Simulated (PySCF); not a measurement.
## Two runs on Si

System: Si (1 atom in the cell).
Method of run 1: Kohn-Sham DFT of a periodic cell in Gaussian orbitals, PBEsol, DZVP-MOLOPT-SR/GTH-PBE, no spin polarisation (PySCF 2.14.0).

The structure derives from a Materials Project entry. Its volume is 0.94 times that of the source entry. Text and figures count atoms from 1; the logs count them from 0 in places.

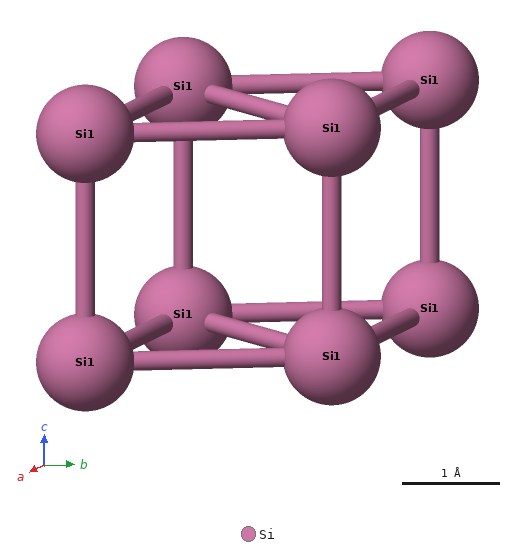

Figure 1. The structure as given in the input (ball-and-stick view of the cell of the calculation, seen slightly off an axis; atoms are numbered from 1 in the order of the input).

### The input, run 1
```python
import json
import numpy as np
from pyscf.pbc import gto, scf, dft, df

cell = gto.Cell()
cell.a = '''
  2.5670473388    0.0000000000    0.0000000000
 -1.2835236694    2.2231282081    0.0000000000
  0.0000000000    0.0000000000    2.4160064996'''
cell.atom = '''
Si   0.0000000000    0.0000000000    0.0000000000'''
cell.unit = 'A'
cell.basis = 'DZVP-MOLOPT-SR-GTH-q4'
cell.pseudo = 'GTH-PBE-q4'
cell.ke_cutoff = 50  # hartree
cell.exp_to_discard = 0.02
cell.precision = 1e-08
cell.space_group_symmetry = True
cell.symmorphic = False
cell.max_memory = 2940  # MB
cell.verbose = 4
cell.build()

res = {}
kpts = cell.make_kpts([12, 12, 11], space_group_symmetry=True, time_reversal_symmetry=True)
cell.space_group_symmetry = False  # the mesh holds the operations; no search on the supercells of the integral code
mf = dft.KRKS(cell, kpts, xc='pbesol')
mf = mf.multigrid_numint()
mf = mf.smearing(sigma=0.00183747, method='fermi')  # hartree
mf.conv_tol = 1e-07
mf.max_cycle = 60

mf.kernel()
res.update(converged=bool(mf.converged), e_tot=mf.e_tot, nelec=cell.nelectron, nao=cell.nao, mesh=list(map(int, cell.mesh)), a=cell.lattice_vectors().tolist(), coords=cell.atom_coords().tolist(),
           mo_energy=[np.real(x).tolist() for x in mf.mo_energy], mo_occ=[np.real(x).tolist() for x in mf.mo_occ])
res.update(e_free=mf.e_free, e_zero=mf.e_zero)
res.update(kpts=kpts.kpts_scaled_ibz.tolist(), weights=kpts.weights_ibz.tolist())
res['parts'] = {k: float(np.real(v)) for k, v in mf.scf_summary.items() if np.isscalar(v)}
json.dump(res, open('results.json', 'w'))
if not mf.converged:
    raise SystemExit('SCF not converged')

print('levels (eV)')
for i, kp in enumerate(res['kpts'][:40]):
    print('k %7.4f %7.4f %7.4f  ' % tuple(kp), ' '.join('%.3f' % (x * 27.211386) for x in res['mo_energy'][i][:7]))

mf = mf.to_khf()  # unfold to the whole mesh
kpts = mf.kpts
# Mulliken populations
dm, s = np.asarray(mf.make_rdm1()), np.asarray(mf.get_ovlp())
sites = cell.aoslice_by_atom()[:, 2:]
tot = np.einsum('kij,kji->i', dm, s).real / len(kpts)
res['mulliken'] = [cell.atom_charge(i) - tot[a0:a1].sum() for i, (a0, a1) in enumerate(sites)]
print('Mulliken charges', np.round(res['mulliken'], 5))
res['done'] = True
json.dump(res, open('results.json', 'w'))
```

Command:
```bash
OMP_NUM_THREADS=2 python -u run.py > log
```

Hardware: 2 threads of AMD EPYC (Zen 3), 189 GiB of memory available, shared host.

### Output, shortened to warnings, some set-up lines, iterations and results (run 1)
```
k-points in IBZ                         weights
[...]
cycle= 1 E= -3.91874085993871  delta_E= 0.0663  |g|= 0.216  |ddm|=   20
cycle= 2 E= -3.91902236319006  delta_E= -0.000282  |g|= 0.0305  |ddm|= 1.55
cycle= 3 E= -3.91902840411499  delta_E= -6.04e-06  |g|= 0.0024  |ddm|= 0.246
cycle= 4 E= -3.91902868931301  delta_E= -2.85e-07  |g|= 0.000103  |ddm|= 0.0183
cycle= 5 E= -3.91902868192509  delta_E= 7.39e-09  |g|= 1.24e-07  |ddm|= 0.000645
    sigma = 0.00183747  Optimized mu = 0.410637140111  entropy = 0.0600774806087
nelec by numeric integration = 4.000000000013705
    Total E(T) = -3.9190286819396  Free energy = -3.91913907250789  E0 = -3.91908387722375
Extra cycle  E= -3.9190286819396  delta_E= -1.45e-11  |g|= 3.2e-08  |ddm|= 1.28e-06
converged SCF energy = -3.9190286819396
levels (eV)
k  0.0000  0.0000  0.0000   -3.576 19.125 19.775 22.461 22.461 24.770 24.770
k  0.0000  0.0000  0.5455   1.187 4.021 26.077 26.077 27.298 27.298 29.553
k  0.0000  0.0000  0.6364   -0.411 6.354 24.966 24.966 26.856 26.856 31.185
k  0.0000  0.0000  0.7273   -1.778 9.184 23.887 23.887 26.156 26.156 29.722
k  0.0000  0.0000  0.8182   -2.775 12.347 23.094 23.094 25.452 25.452 26.759
k  0.0000  0.0000  0.9091   -3.378 15.749 22.619 22.619 23.360 24.950 24.950
k  0.5000  0.5000  0.0000   3.363 3.879 16.756 18.070 25.277 28.303 30.135
k  0.5000  0.5000  0.5455   7.854 8.241 10.342 12.781 20.601 24.677 25.553
k  0.5000  0.5000  0.6364   6.531 6.705 12.619 14.964 19.462 23.742 27.441
k  0.5000  0.5000  0.7273   5.160 5.523 14.999 18.215 18.310 22.689 30.043
k  0.5000  0.5000  0.8182   4.166 4.619 17.010 17.450 22.120 22.443 32.875
k  0.5000  0.5000  0.9091   3.564 4.065 16.929 17.923 23.779 26.129 32.051
k  0.5833  0.4167  0.0000   1.435 6.173 16.931 18.263 24.179 29.450 29.561
k  0.5833  0.4167  0.5455   6.080 8.428 11.166 14.393 20.763 24.918 25.769
k  0.5833  0.4167  0.6364   4.529 8.817 11.663 16.613 19.634 24.060 27.635
k  0.5833  0.4167  0.7273   3.199 7.801 14.061 18.485 19.371 23.263 30.220
k  0.5833  0.4167  0.8182   2.224 6.913 16.560 17.625 21.172 24.514 33.039
k  0.5833  0.4167  0.9091   1.633 6.359 17.105 17.996 22.618 27.704 31.499
k  0.6667  0.3333  0.0000   -0.354 9.061 17.459 18.813 22.615 27.983 31.709
k  0.6667  0.3333  0.5455   4.355 6.995 13.865 17.338 21.249 25.610 26.389
k  0.6667  0.3333  0.6364   2.775 9.088 12.693 19.377 20.149 24.976 28.190
k  0.6667  0.3333  0.7273   1.428 10.245 13.031 19.011 21.193 24.973 30.718
k  0.6667  0.3333  0.8182   0.443 9.718 15.582 18.153 21.377 27.195 33.496
k  0.6667  0.3333  0.9091   -0.154 9.230 17.633 18.018 21.610 30.101 30.213
k  0.6667  0.6667  0.0000   5.534 6.199 6.199 26.257 28.160 31.053 31.053
k  0.6667  0.6667  0.5455   9.886 10.102 10.102 13.280 15.836 15.836 35.441
k  0.6667  0.6667  0.6364   8.537 8.996 8.996 15.266 18.049 18.049 35.027
k  0.6667  0.6667  0.7273   7.265 7.831 7.831 17.806 21.336 21.336 34.410
k  0.6667  0.6667  0.8182   6.311 6.935 6.935 20.650 25.198 25.198 33.826
k  0.6667  0.6667  0.9091   5.727 6.385 6.385 23.711 29.042 29.042 30.903
k  0.7500  0.2500  0.0000   -1.760 12.276 18.345 19.600 21.359 26.631 32.385
[...]
```

The input of run 2 differs as follows (lines with − go, lines with + come):
```diff
-  2.5670473388    0.0000000000    0.0000000000
- -1.2835236694    2.2231282081    0.0000000000
-  0.0000000000    0.0000000000    2.4160064996'''
+  2.5851257326    0.0000000000    0.0000000000
+ -1.2925628663    2.2387845564    0.0000000000
+  0.0000000000    0.0000000000    2.4330211905'''
```

What does this change do to the results?

With the same functional and potentials, run 2 lies 16.7 meV per atom lower. The volume per atom goes from 13.79 to 14.08 Å³. The number of SCF iterations is the same.

### Output, shortened to warnings, some set-up lines, iterations and results (run 2)
```
k-points in IBZ                         weights
[...]
cycle= 1 E= -3.91933833640892  delta_E= 0.0561  |g|= 0.221  |ddm|= 19.8
cycle= 2 E= -3.9196366402128  delta_E= -0.000298  |g|= 0.0311  |ddm|= 1.57
cycle= 3 E= -3.91964326051352  delta_E= -6.62e-06  |g|= 0.00236  |ddm|= 0.238
cycle= 4 E= -3.91964350831306  delta_E= -2.48e-07  |g|= 0.000108  |ddm|= 0.0171
cycle= 5 E= -3.91964350201047  delta_E= 6.3e-09  |g|= 1.17e-07  |ddm|= 0.000637
    sigma = 0.00183747  Optimized mu = 0.399470974717  entropy = 0.0601608315562
nelec by numeric integration = 4.0000000000063025
    Total E(T) = -3.91964350202164  Free energy = -3.9197540457448  E0 = -3.91969877388322
Extra cycle  E= -3.91964350202164  delta_E= -1.12e-11  |g|= 2.79e-08  |ddm|= 1.13e-06
converged SCF energy = -3.91964350202164
levels (eV)
k  0.0000  0.0000  0.0000   -3.675 18.826 19.329 21.928 21.928 24.408 24.408
k  0.0000  0.0000  0.5455   1.000 3.852 25.444 25.444 26.889 26.889 29.102
k  0.0000  0.0000  0.6364   -0.561 6.140 24.387 24.387 26.456 26.456 30.677
k  0.0000  0.0000  0.7273   -1.905 8.931 23.334 23.334 25.770 25.770 29.208
k  0.0000  0.0000  0.8182   -2.888 12.056 22.553 22.553 25.078 25.078 26.296
k  0.0000  0.0000  0.9091   -3.481 15.422 22.084 22.084 22.938 24.585 24.585
k  0.5000  0.5000  0.0000   3.125 3.721 16.357 17.768 24.682 27.900 29.558
k  0.5000  0.5000  0.5455   7.617 7.949 10.006 12.574 20.112 24.175 25.178
k  0.5000  0.5000  0.6364   6.253 6.499 12.270 14.718 19.014 23.259 27.012
k  0.5000  0.5000  0.7273   4.899 5.339 14.643 17.887 17.930 22.212 29.566
k  0.5000  0.5000  0.8182   3.918 4.450 16.678 17.042 21.793 21.931 32.355
k  0.5000  0.5000  0.9091   3.323 3.905 16.529 17.617 23.216 25.756 31.442
k  0.5833  0.4167  0.0000   1.261 5.947 16.531 17.960 23.650 28.897 29.085
k  0.5833  0.4167  0.5455   5.834 8.185 10.830 14.137 20.272 24.413 25.391
k  0.5833  0.4167  0.6364   4.312 8.553 11.352 16.319 19.183 23.568 27.204
k  0.5833  0.4167  0.7273   3.002 7.550 13.731 18.060 19.063 22.770 29.741
k  0.5833  0.4167  0.8182   2.040 6.676 16.226 17.215 20.789 24.045 32.518
k  0.5833  0.4167  0.9091   1.457 6.130 16.702 17.688 22.133 27.243 30.909
k  0.6667  0.3333  0.0000   -0.500 8.794 17.052 18.511 22.129 27.470 31.173
k  0.6667  0.3333  0.5455   4.128 6.779 13.501 17.036 20.754 25.096 26.002
k  0.6667  0.3333  0.6364   2.581 8.834 12.362 19.048 19.692 24.464 27.753
k  0.6667  0.3333  0.7273   1.255 9.966 12.713 18.580 20.859 24.452 30.235
k  0.6667  0.3333  0.8182   0.285 9.441 15.250 17.737 21.001 26.686 32.971
k  0.6667  0.3333  0.9091   -0.303 8.960 17.224 17.697 21.175 29.559 29.679
k  0.6667  0.6667  0.0000   5.230 6.012 6.012 25.622 27.678 30.604 30.604
k  0.6667  0.6667  0.5455   9.578 9.838 9.838 12.786 15.595 15.595 34.805
k  0.6667  0.6667  0.6364   8.210 8.760 8.760 14.784 17.773 17.773 34.401
k  0.6667  0.6667  0.7273   6.944 7.617 7.617 17.308 21.020 21.020 33.800
k  0.6667  0.6667  0.8182   5.998 6.736 6.736 20.127 24.836 24.836 33.229
k  0.6667  0.6667  0.9091   5.421 6.194 6.194 23.154 28.624 28.624 30.340
k  0.7500  0.2500  0.0000   -1.886 11.964 17.928 19.300 20.894 26.146 31.850
[...]
```

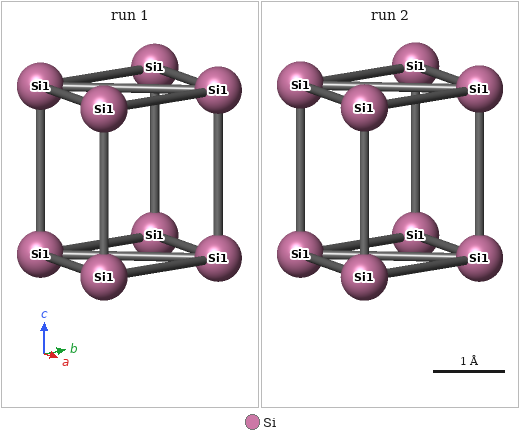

Figure 2. The two input geometries at one scale (ball-and-stick view of the cell of the calculation, seen slightly off an axis). The atoms keep their places relative to the cell (all moves are under 0.005 Å). The drawn cell changes as follows: a = b 2.567 → 2.585 Å (+0.7 %), c 2.416 → 2.433 Å (+0.7 %); the volume changes by +2.1 %. Among the contacts that change: Si1–Si1 2.567 → 2.585 Å.

### The two runs side by side

| quantity | run 1 | run 2 |
| --- | --- | --- |
| outcome | converged | converged |
| free energy per atom (eV) | −106.6452 | −106.6619 |
| energy per atom, smearing taken to zero (eV) | −106.6437 | −106.6604 |
| gap on the mesh (eV) | 0.00 | 0.00 |
| volume per atom (Å³) | 13.79 | 14.08 |
| SCF iterations | 5 | 5 |
| irreducible k-points | 114 | 114 |
| basis functions | 13 | 13 |
| wall time (shared host) | 2.3 min | 2.1 min |
